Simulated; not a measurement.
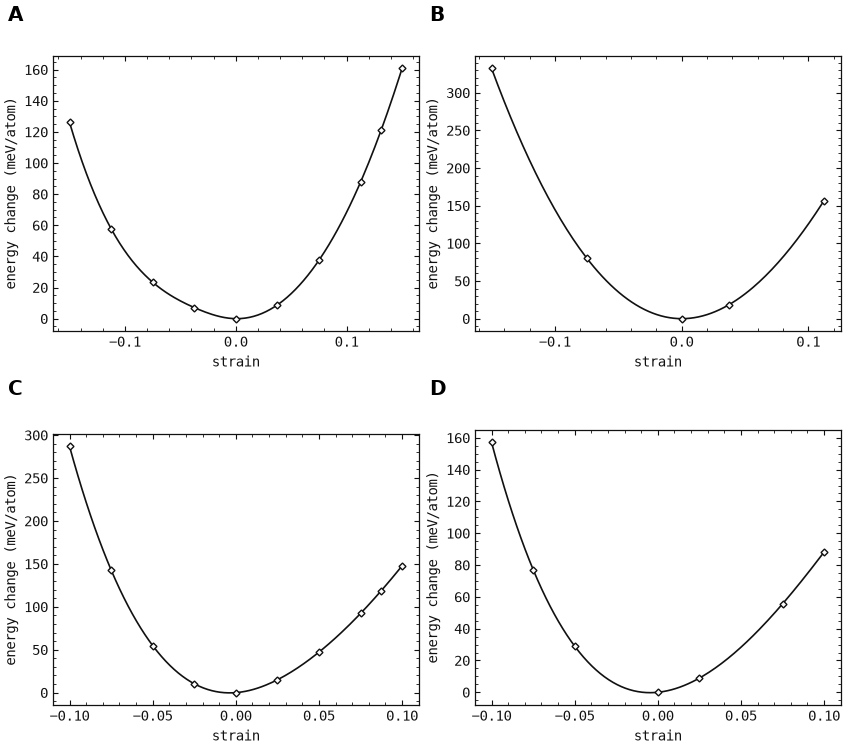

Each panel shows the energy change against strain for one of these solids: Al, P6_3/mmc (No. 194), 16.7 Å³/atom, strain pattern [1, 1, 0, 0, 0, 0]; Cu, Cmcm (No. 63), 12.0 Å³/atom, strain pattern [1, 0, 0, 0, 0, 0]; HfN, F-43m (No. 216), 14.4 Å³/atom, strain pattern [1, 0, 0, 0, 0, 0]; Ta, Fm-3m (No. 225), 18.2 Å³/atom, strain pattern [0, 0, 1, 0, 0, 0].

Computed with an electronic-structure code: homogeneous strain of a crystal along one Voigt pattern with engineering shear, fractional coordinates fixed, by plane-wave density functional theory with PAW datasets, free energies less that of the undisturbed cell, pressure positive in compression; scalar-relativistic. Level: PBEsol, no spin polarisation.

Question: Match the panels to the solids.

Answer: A is Ta (energy change from 0 meV/atom to 161 meV/atom); B is HfN (energy change from 0 meV/atom to 332 meV/atom); C is Al (energy change from 0 meV/atom to 287 meV/atom); D is Cu (energy change from 0 meV/atom to 157 meV/atom).

For Al, limits of the calculation: reference crystal is not relaxed.

For Cu, limits of the calculation: reference crystal is not relaxed.

For HfN, limits of the calculation: no spin polarisation, a magnetic state may lie lower.

Run times: 32 of the runs behind this (PBEsol single point) took 2.4 to 97 s of wall time each (median 24 s), on 1 to 2 threads of various AMD EPYC and Intel Xeon processors. Launch command of the longest: `dft run input.yaml --threads 1 --pin off --max-ram 2560MiB --backend cpu --events-out ev --progress --plain --runs-dir out`. The hosts were shared, and the program was a development build.
